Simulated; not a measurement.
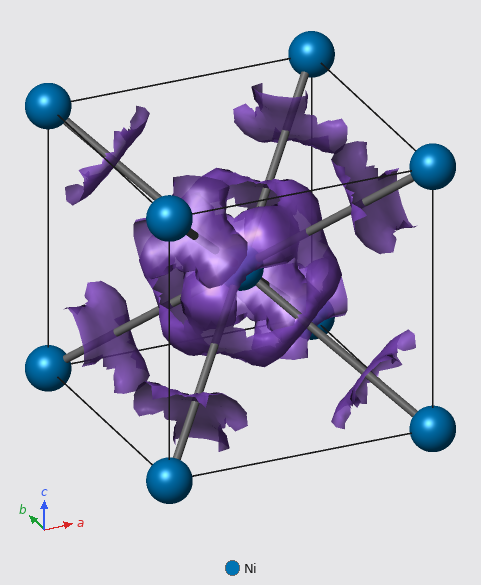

Figure. Ni. Deformation density (self-consistent density less superposed neutral spherical atoms): purple surfaces at −0.01, none at +0.01 e/Å³, in the conventional cell seen at an oblique angle (the regions close to the nuclei are left out). Cores are masked to 0.8 Å (Ni).

Space group Im-3m; the calculation finds a residual pressure of about 8 GPa at this fixed cell; spin-polarised. Net moment 0.6 μB in the 1-atom cell of the calculation; not all magnetic orders were tried. This isn't the usual form at ambient conditions. The cell comes from a database of computed structures, not from a measurement.

Method: DFT PBE, scalar-relativistic, plane waves, PAW.

In a PAW calculation such maps are meaningful between the atoms, not at the nuclei.

```cif
data_structure
_symmetry_space_group_name_H-M 'P 1'
_symmetry_Int_Tables_number 1
_cell_length_a 2.7674
_cell_length_b 2.7674
_cell_length_c 2.7674
_cell_angle_alpha 90.000
_cell_angle_beta 90.000
_cell_angle_gamma 90.000
_cell_volume 21.19
loop_
_atom_site_label
_atom_site_type_symbol
_atom_site_fract_x
_atom_site_fract_y
_atom_site_fract_z
_atom_site_occupancy
Ni1 Ni 0.00000 0.00000 0.00000 1
Ni2 Ni 0.50000 0.50000 0.50000 1
```

> What does the deformation density say about the bonding?

Ni–Ni (2.40 Å): Δρ is +0.010 e/Å³ at the midpoint.
- Over the whole cell, outside the masked cores, the largest gain, 0.010 e/Å³, lies 1.2 Å from a nickel nucleus, and the largest loss lies at the edge of the masked core of Ni.
- The rearranged charge, half the integral of |Δρ|, is about 0.06 e an atom.

> Metal or insulator at this level?

It is metallic at this level of theory.

The run took 15 s on 2 threads of Arm Neoverse N1, with other jobs on the host, peak memory 0.34 GiB.
